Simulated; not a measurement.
```
La Sn Rh
1.0
     7.41114    0.00000    0.00000
    -3.70557    6.41824    0.00000
     0.00000    0.00000    4.21257
La Sn Rh
3 3 3
Direct
  0.00000 0.58276 0.00000
  0.41724 0.41724 0.00000
  0.58276 0.00000 0.00000
  0.75437 0.75437 0.50000
  0.00000 0.24563 0.50000
  0.24563 0.00000 0.50000
  0.33333 0.66667 0.50000
  0.66667 0.33333 0.50000
  0.00000 0.00000 0.00000
```

Space group P-62m; a structure from a database of computed crystals, not necessarily the ambient phase; computed without spin polarisation.

The calculation used DFT PBEsol, scalar-relativistic, plane waves, PAW.

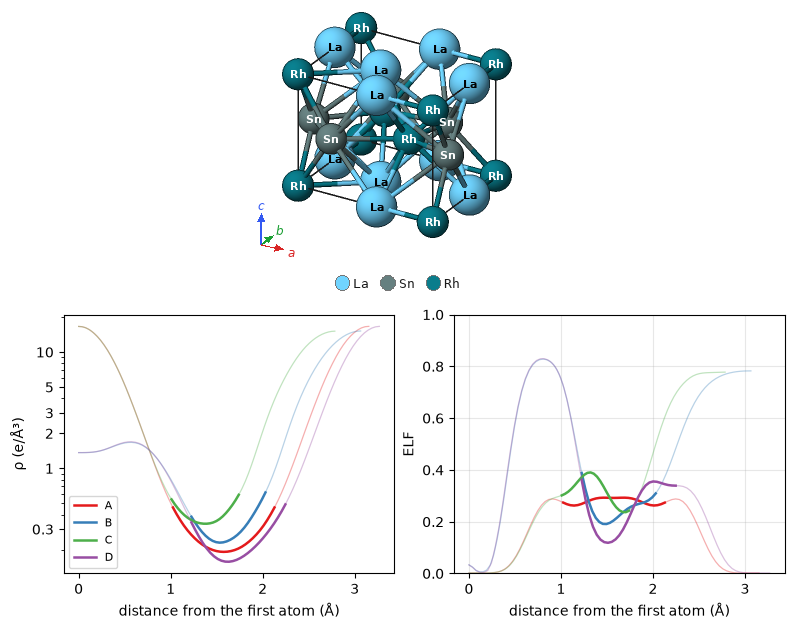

LaSnRh. Valence electron density and ELF along straight lines between neighbouring atoms. Thin, pale parts lie inside the atomic spheres. The structure is drawn too.

Core electrons are frozen (PAW), and the valence fields are smoothed inside the atomic spheres.

**Which curve belongs to which contact (La–Rh, La–Sn, Sn–Rh and Sn–Sn)? The first atom named is at distance zero.**

Curve A: Sn–Sn (3.15 Å): ρ at the midpoint is about 0.19 e/Å³; the ELF is about 0.30 at the midpoint; no localised pair shows between them. Curve B: La–Rh (3.06 Å): the density is about 0.23 e/Å³ at the midpoint; the ELF is about 0.20 at the midpoint; no localised pair shows between them. Curve C: Sn–Rh (2.78 Å): ρ is about 0.33 e/Å³ halfway; the ELF is about 0.35 at the midpoint. Curve D: La–Sn (3.27 Å): the density is about 0.16 e/Å³ at the midpoint; the ELF is about 0.15 at the midpoint: no localised pair shows between them.

A run of the PBEsol cell relaxation behind this (9 atoms in its input) took 2.4 min of wall time on 4 threads of Arm Neoverse V2, with a peak memory of 0.93 GiB. Launch command: `dft run input.yaml --threads 4 --pin off --max-ram 10240MiB --backend cpu --events-out ev --progress --plain --runs-dir out`. The host was shared, and the program was a development build.
